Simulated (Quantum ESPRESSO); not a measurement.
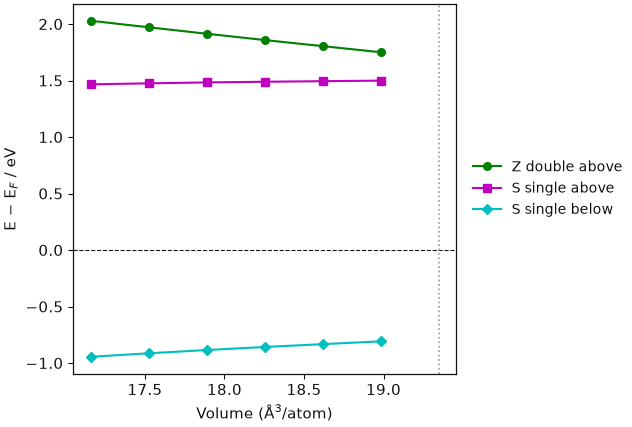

Levels at named k points against volume, from the Fermi level of each run. Each is named by its point, its degeneracy (spin aside) and its side of the Fermi level at the middle volume, where it is the nearest level on that side. One run is left out (dotted line).

System: Ge, space group Cmcm (No. 63), close to P6_3/mmc, 2 atoms in the primitive cell. The cell is scaled at fixed shape and fractional positions; at the middle volume, a = 2.99 Å, b = 2.99 Å, c = 4.73 Å, α = 90.00°, β = 90.00°, γ = 120.33°. Computed with Quantum ESPRESSO 7.5: LDA, GBRV 1.5 LDA, no spin polarisation, no spin-orbit coupling, 10×10×6 k mesh, 612 eV cutoff, Fermi-Dirac smearing of 0.05 eV.

| volume | Z double above (eV) | S single above (eV) | S single below (eV) |
| --- | --- | --- | --- |
| 17.16 Å³/atom | 2.03 | 1.47 | −0.94 |
| 17.52 Å³/atom | 1.97 | 1.48 | −0.91 |
| 17.89 Å³/atom | 1.91 | 1.48 | −0.89 |
| 18.25 Å³/atom | 1.86 | 1.49 | −0.86 |
| 18.62 Å³/atom | 1.80 | 1.49 | −0.83 |
| 18.98 Å³/atom | 1.75 | 1.50 | −0.81 |

> Estimate the levels at 19.35 Å³/atom.

Fits against the logarithm of the volume give +1.70 eV for Z double above, +1.51 eV for S single above and −0.78 eV for S single below. The run gives +1.70, +1.50 and −0.79 eV; the largest miss is under 0.01 eV.

> Does any of these levels cross the Fermi level?

No: each stays on its side over the whole range; the nearest approach is 0.79 eV.

This isn't the form of Ge at room conditions, which is diamond. The k mesh is thin for a metal, so its Fermi level is uncertain. The Fermi level is that of this mesh and smearing. The pressure runs from 4 to −5 GPa along the series.

Timing: 7 timed runs behind this (LDA single point; inputs of 2 atoms) took 14 to 16 s of wall time each (median 14 s), on 2 MPI ranks of Arm Neoverse V2. Launch command: `OMP_NUM_THREADS=1 mpirun -n 2 pw.x -nk 2 -in pw.in > pw.out`. The hosts were shared, so the times are rough.
